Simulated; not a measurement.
**Energy of TiC along an even scaling of the cell**

System: TiC (2 atoms in the cell).
Method: DFT PBE, scalar-relativistic, plane waves, PAW, no spin polarisation.

The 5 runs differ only in the geometry, by an even scaling of the cell at fixed fractional positions. The structure derives from an entry of the Crystallography Open Database.

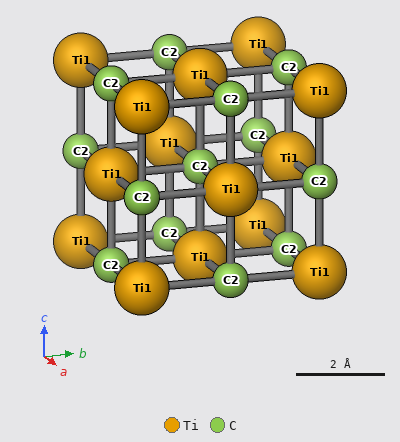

Figure 1. The structure of run 3 (ball-and-stick view of the cell 4 times as large as that of the calculation, set on its symmetry axes, seen slightly off an axis; atoms are numbered from 1 in the order of the input).

### Input of run 3
```yaml
crystal:
  lattice:
    - [0.0, 2.1528412076, 2.1528412076]
    - [2.1528412076, 0.0, 2.1528412076]
    - [2.1528412076, 2.1528412076, 0.0]
  atoms:
    - { symbol: Ti, position: [0.0, 0.0, 0.0] }
    - { symbol: C, position: [0.5, 0.5, 0.5] }
basis:
  ecutwfc: 420
kpoints:
  mp_grid: { grid: [16, 16, 16] }
hamiltonian:
  xc: pbe
scf:
  occupations: { method: fermi_dirac, width: 0.15 }
output:
  eigenvalues: true
phonons:
  method: dfpt
  eigenvectors: true
```

Command:
```bash
dft run input.yaml --threads 1 --pin off --max-ram 3072MiB --backend cpu --events-out ev --progress --plain --runs-dir out
```

Lattice vectors (Å) and fractional positions of run 3:
```
   0.000000    2.152841    2.152841
   2.152841    0.000000    2.152841
   2.152841    2.152841    0.000000
Ti  0.000000  0.000000  0.000000
C   0.500000  0.500000  0.500000
```

Run 2 differs from it as follows:
```diff
-    - [0.0, 2.1528412076, 2.1528412076]
-    - [2.1528412076, 0.0, 2.1528412076]
-    - [2.1528412076, 2.1528412076, 0.0]
+    - [0.0, 2.1521188022, 2.1521188022]
+    - [2.1521188022, 0.0, 2.1521188022]
+    - [2.1521188022, 2.1521188022, 0.0]
```

### Results, with one run withheld

```tsv
run	volume per atom (Å³)	free energy per atom, from the lowest run given (meV)
1	9.767	13.42
2	9.968	?
3	9.978	2.98
4	10.171	0.00
5	10.375	3.06
```

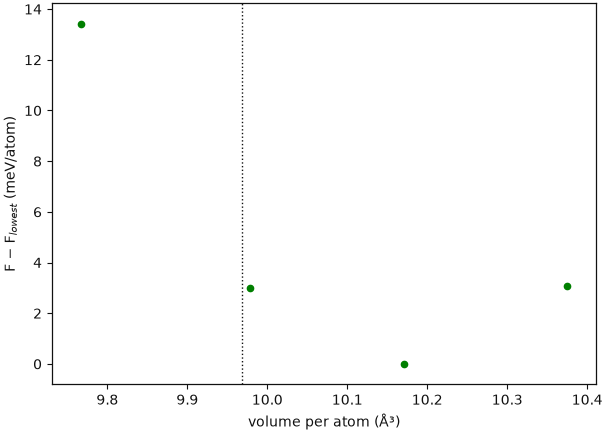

Figure 2. Free energy per atom of the runs given; the dotted line marks run 2.

What should run 2 give?

A quadratic polynomial in V^(−2/3) (the Birch–Murnaghan form), fitted to the 4 runs given, misses them by at most 0.01 meV per atom. With x = V^(−2/3) − 0.21446 Å⁻², it reads F = 0.83132 + 1138.5 x + 3.9242e+05 x² (meV per atom). At run 2 it gives 3.29 meV per atom, and the run itself gives 3.30. The fit has its minimum at 10.172 Å³ per atom, where V d²F/dV² gives 249 GPa: the bulk modulus at this level, since symmetry fixes the shape and the positions.

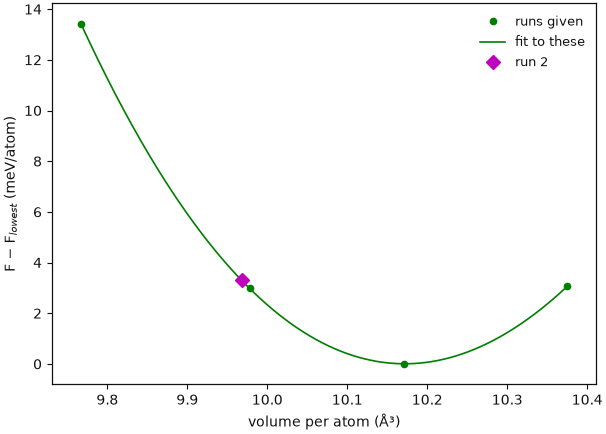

Figure 3. The fit and the withheld run.

### Output, shortened to warnings, some set-up lines, iterations and results (run 2)
```
Basis set: ecut = 420 eV, 387 PW (Γ), exchange–correlation on 48×48×48 points (8 copies of the dense FFT grid, shifted against one another)
Symmetry: 48 space group operations
k-points: 349 of 4096 (irreducible under 8 space group operations, time reversal used)
Initial density: superposition of atomic densities (neutral atoms: chi_scale 0, normalization atom), corrected by the library's trained network
[...]
SCF iter   1: F=—  HF=-2752.277572 eV  |F-HF|=—  |Δ(HF+E_count)|=         —  Δρ=3.90e-3  dr2=2.47e-3  ethr=1.77e-3  ⟨swp⟩=4.3  Hψ=20726  notcnv=0
SCF iter   2: F=—  HF=-2752.277069 eV  |F-HF|=—  |Δ(HF+E_count)|=   5.03e-4  Δρ=2.51e-3  dr2=1.17e-3  ethr=1.54e-5  ⟨swp⟩=1.0  Hψ=6980  notcnv=0
SCF iter   3: F=—  HF=-2752.276904 eV  |F-HF|=—  |Δ(HF+E_count)|=   1.66e-4  Δρ=1.98e-4  dr2=2.48e-6  ethr=7.29e-6  ⟨swp⟩=2.1  Hψ=4858  notcnv=0
SCF iter   4: F=—  HF=-2752.276907 eV  |F-HF|=—  |Δ(HF+E_count)|=   3.01e-6  Δρ=4.30e-5  dr2=2.02e-7  ethr=1.55e-8  ⟨swp⟩=2.0  Hψ=6745  notcnv=0
SCF iter   5: F=—  HF=-2752.276906 eV  |F-HF|=—  |Δ(HF+E_count)|=   9.26e-7  Δρ=6.85e-6  dr2=6.40e-9  ethr=1.26e-9  ⟨swp⟩=2.0  Hψ=6828  notcnv=0
SCF iter   6: F=—  HF=-2752.276906 eV  |F-HF|=—  |Δ(HF+E_count)|=   1.88e-9  Δρ=7.42e-7  dr2=5.98e-11  ethr=4.00e-11  ⟨swp⟩=2.5  Hψ=5997  notcnv=0
SCF iter   7: F=-2752.276906 eV  HF=-2752.276906 eV  |F-HF|=0.00e0  |Δ(HF+E_count)|=  1.23e-11  Δρ=1.21e-7  dr2=1.45e-12  ethr=1.00e-12  ⟨swp⟩=5.0  Hψ=15035  notcnv=0
SCF 1 converged in 7 iterations: F = -2752.276906 eV  dr2 = 1.45e-12
DFPT response loops at Γ: preconditioner auto → Kerker (q_TF=auto, 2.630 Å⁻¹) (partly filled bands, converged f_vac=0.000); β = 1.00, the filter's whole step (`scf.mixing.beta` (0.50) is not read by the response loops under this deck's `scf.mixing.preconditioner`; to damp them name `kerker` or …
SCF converged after 7 iterations
Free energy (F): -2752.276906 eV
Harris-Foulkes:  -2752.276906 eV  (|F-HF|=0.00e0)
Internal energy: -2752.252495 eV  (E = F + TS)
E sigma→0 (E₀):  -2752.264700 eV
Entropy (-TS):   -0.024411 eV (-12.205 meV/atom)
Fermi energy:    15.016668 eV
--- Per-component energies (eV) ---
  E_band       = -105.577653
  E_kinetic    = 363.532327
  E_local      = -764.086405  (includes V_loc(G=0)·N_el)
  E_nonlocal   = 32.063543
  E_hartree    = 311.455255
  E_xc         = -147.766744
  E_vxc        = -184.567564  (∫ρ·V_xc dr)
  E_paw        = -1145.382136  (= ΣΔE_a)
  E_vpaw       = -175.430243  (= ΣTr[D̂ρ^β])
  E_aug_tail   = 0.000151  (compensation charges beyond the density's cutoff)
  E_ewald      = -1402.068486
  E_smearing   = -0.024411  (= −TS)
  E_closure    = -0.000000  (closes the sum)
  Σ components = -2752.276906   (vs F -2752.276906, Δ=0.00e0)
--- Phonons (Γ-DFPT): 2 representative perturbations + reference, on 349 of 4096 k-points (Σ response iterations 6) ---
  k mesh reduced under 8 symmetry operations, with k and −k counted as one. Each operation leaves every solved perturbation unchanged. A smaller set is not used because it would not reduce the number of displacements times k-points to solve
  ASR residual: 4.994e-4 → 0.000e0 eV/Å²; symmetrization residual: 5.679e-7 eV/Å²
  ASR residual per site (eV/Å²): 4.99e-4 1.16e-5
  Γ frequencies (cm⁻¹): 0.00 0.00 0.00 533.76 533.76 533.76
  non-analytic LO–TO correction: not included (Born effective charges unavailable; polar crystals: no LO–TO splitting at Γ)
```

Notes: Results are sensitive to the k-point mesh.

Timing: 5 timed runs behind this (PBE phonon) needed 23 to 24 s of wall time each (median 23 s), on one thread of Intel Xeon Platinum 8259CL (Skylake/Cascade Lake). The hosts were shared, so the times are rough. The program was a development build.
